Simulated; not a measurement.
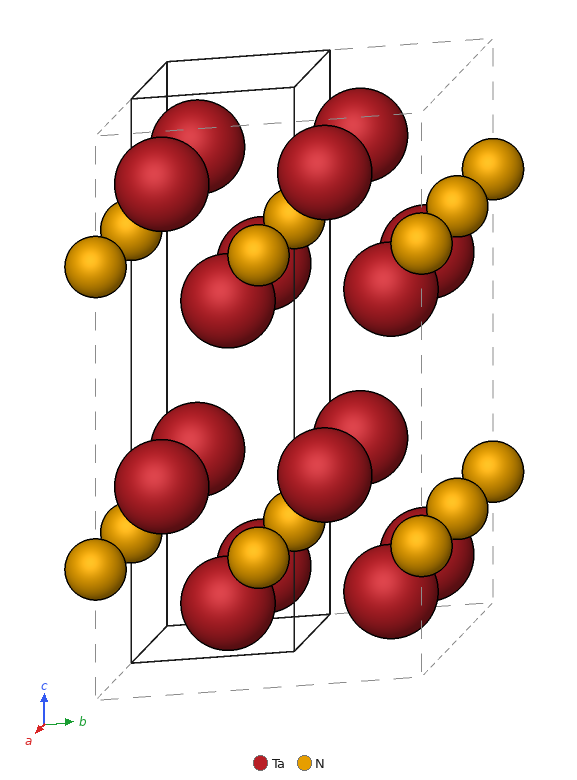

The figure gives a spheres-only picture of the atoms, viewed slightly off an axis. Solid lines give the conventional unit cell, repeated here 2×2×1 times.

Ta₂N, space group P-3m1 (No. 164), a = 3.08 Å, b = 3.08 Å, c = 10.40 Å, α = 90.00°, β = 90.00°, γ = 120.00°.

The calculation used an electronic-structure code, DFT PBEsol, scalar-relativistic, plane waves, PAW, with a 420 eV plane-wave basis, k-points about 0.14 Å⁻¹ apart, Gaussian smearing of 0.15 eV, no spin polarisation.

What is the electronic character?

Answer. No gap: in this calculation bands cross the Fermi level.

Give the pressure and its sign.

Answer. The computed pressure is -8.1 GPa (stretched: it would shrink). The stress isn't hydrostatic: its largest component is 15.0 GPa in size.

The structure comes from a structure listed in the Materials Project. The crystal was then opened or pressed together across a cut. An electronic-structure calculation with the program was run on it.

At this level of theory the run's own cell isn't at rest (stretched, at -8 GPa and forces up to 1.8 eV/Å), so its distances can differ from those at equilibrium, the more so the softer the solid.

Run time: the PBEsol single point behind this (6 atoms in its input) took 10 s (wall time) on 2 threads of Arm Neoverse V2, with a peak memory of 0.58 GiB. Command: `dft run input.yaml --threads 2 --pin off --max-ram 5120MiB --backend cpu --events-out ev --progress --plain --runs-dir out`. The host was shared, so the time is rough. The program was a development build.
